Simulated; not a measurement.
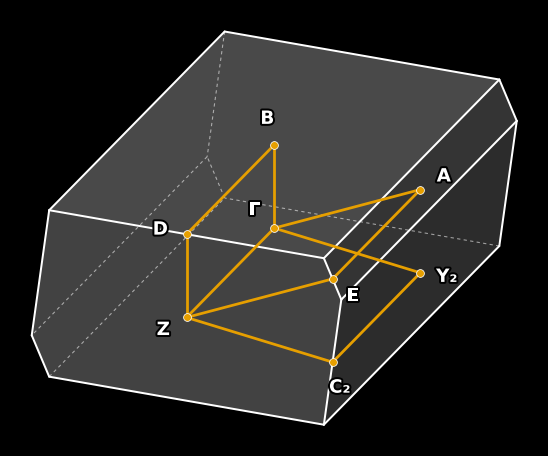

For ZrSe3, the end point of a relaxation with DFT, r2SCAN+rVV10, plane waves, PAW: the figure shows the first Brillouin zone with its special points and a band path. Geometry calculated from the standardised cell; symmetry tolerance 0.002 Å.

Labels and path follow the convention of Hinuma et al. (2017), as computed by seekpath.

### What lattice type do the shape and the labels point to?

A primitive monoclinic lattice (mP; extended symbol mP1). The zone is a hexagonal prism in its combinatorial type: 8 faces (6 with 4 edges, 2 with 6 edges), 18 edges, 12 vertices.

### In which order does the conventional band path visit the special points?

Γ–Z–D–B–Γ–A–E–Z–C₂–Y₂–Γ

Timing: the r2SCAN+rVV10 relaxation behind this (8 atoms in its input) took 2.8 min of wall time on 2 threads of AMD EPYC 7R13 (Zen 3), with a peak memory of 1.5 GiB. The host was shared, and the program was a development build.
